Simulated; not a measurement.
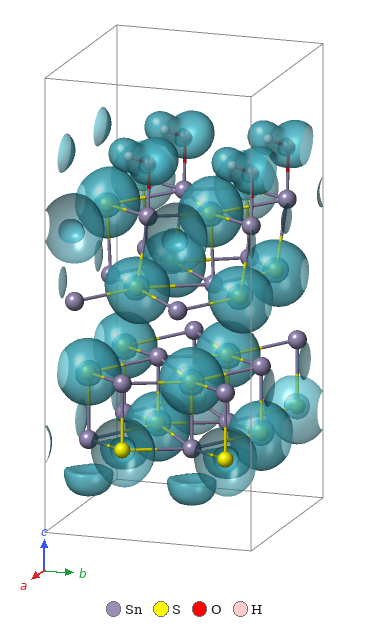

*Sn$_{4}$HS$_{4}$O (slab). Isosurface of the ELF at 0.65 (cyan), seen slightly off an axis. Core shells and regions of very low density are left out. Sticks mark near contacts.*

The SCF solution may not be the lowest one; the program warned that a starting moment wasn't kept; spin-polarised, but the moments vanished.

Level of theory: DFT PBE, scalar-relativistic, plane waves, PAW.

```
CELL_PARAMETERS angstrom
4.11816 0.00000 0.00000
0.00000 4.11907 0.00000
0.00000 0.00000 28.66644
ATOMIC_POSITIONS crystal
Sn 0.50000 0.25000 0.29651
S 0.00000 0.75000 0.30616
S 0.50000 0.25000 0.38721
Sn 0.00000 0.75000 0.39686
Sn 0.00884 0.29067 0.50326
S 0.50903 0.72187 0.50885
S 0.01011 0.26024 0.59846
Sn 0.48676 0.82108 0.60668
O 0.45605 0.82242 0.67695
H 0.61726 0.68187 0.69152
```

> Describe the localisation domains.

The ELF exceeds this value in one lobe on Sn, pointing away from the bonds (lone pairs), four regions wrapped around S (the valence shell of each) and one joined region spread over several atoms (H, O), in which their bonds and any lone pairs are merged, counted in one cell of 10 atoms. Counts are for one cell; the picture repeats the cell along the surface.

Values along the shortest contacts:
O–H (0.97 Å): the ELF climbs to about 1 towards the hydrogen, as it does in any bond to H: an ordinary covalent bond to hydrogen. Sn–O (2.02 Å): the ELF peaks at about 0.80 in the valence shell of O, 0.6 Å from its nucleus, and is about 0.25 at the midpoint; no shared electron pair shows on this line.

Cost: the PBE relaxation behind this (10 atoms in its input) took 49 min of wall time on 4 threads of Arm Neoverse V2, with a peak memory of 1.8 GiB. The command was `dft run input.yaml --threads 4 --pin off --max-ram 10240MiB --backend cpu --events-out ev --progress --plain --runs-dir out`. The host was shared, and the program was a development build.
